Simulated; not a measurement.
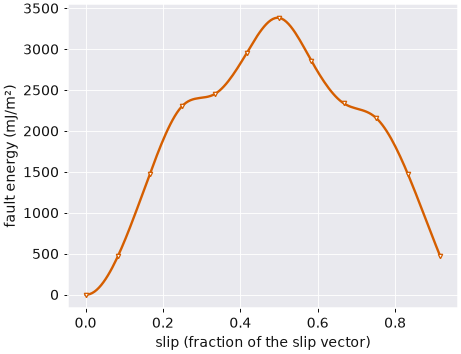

**Figure.** Fault energy against slip for AlGaAs₂, space group R3m (No. 160).

The highest fault energy among the points, a lower bound to the barrier to rigid slip along this vector, is 3380 mJ/m² at slip 0.5; no local minimum, hence no metastable fault, shows among the points. The spacing at cut is 1.28 Å.

Calculation: rigid slide of a crystal across a plane by tilting cell vector c, one fault a cell, unrelaxed, by plane-wave density functional theory with PAW datasets, free energies less that of the undisturbed cell; scalar-relativistic. Level: PBEsol, no spin polarisation.

wave cutoff 420 eV; k mesh 7×4×3; occupations Gaussian; smearing width 0.05 eV; k shift (0, 0, 0) (mesh steps); start relaxed; height of the cut 0 (fraction of cell vector c); slip vector (0, 1) (multiples of cell vectors a and b).

Structure:
```yaml
crystal:
  lattice:
    - [2.00427, -3.47150, 0.00000]
    - [2.00427, -1.15717, -6.54431]
    - [10.02135, 3.47150, 0.00000]
  atoms:
    - { symbol: Al, position: [0.33303, 0.00068, 0.22906] }
    - { symbol: Al, position: [0.66636, 0.00068, 0.56239] }
    - { symbol: Al, position: [0.99970, 0.00068, 0.89572] }
    - { symbol: Ga, position: [0.66685, 0.49960, 0.06251] }
    - { symbol: Ga, position: [0.00018, 0.49960, 0.39584] }
    - { symbol: Ga, position: [0.33351, 0.49960, 0.72918] }
    - { symbol: As, position: [0.16667, 0.62500, 0.93747] }
    - { symbol: As, position: [0.50000, 0.62500, 0.27080] }
    - { symbol: As, position: [0.83333, 0.62500, 0.60413] }
    - { symbol: As, position: [0.83346, 0.12472, 0.10416] }
    - { symbol: As, position: [0.16679, 0.12472, 0.43750] }
    - { symbol: As, position: [0.50013, 0.12472, 0.77083] }
```

Keep in mind: gap closes along the scan on a mesh chosen for the insulator; odd k mesh can miss points on the zone edge.

Cost: 12 of the runs behind this (PBEsol single point; inputs of 12 atoms) took 19 to 22 s of wall time each (median 21 s), on 2 threads of Intel Xeon 6975P-C (Granite Rapids). Launch command: `dft run input.yaml --threads 2 --pin off --max-ram 5120MiB --backend cpu --events-out ev --progress --plain --runs-dir out`. The hosts were shared with other jobs. The program was a development build.
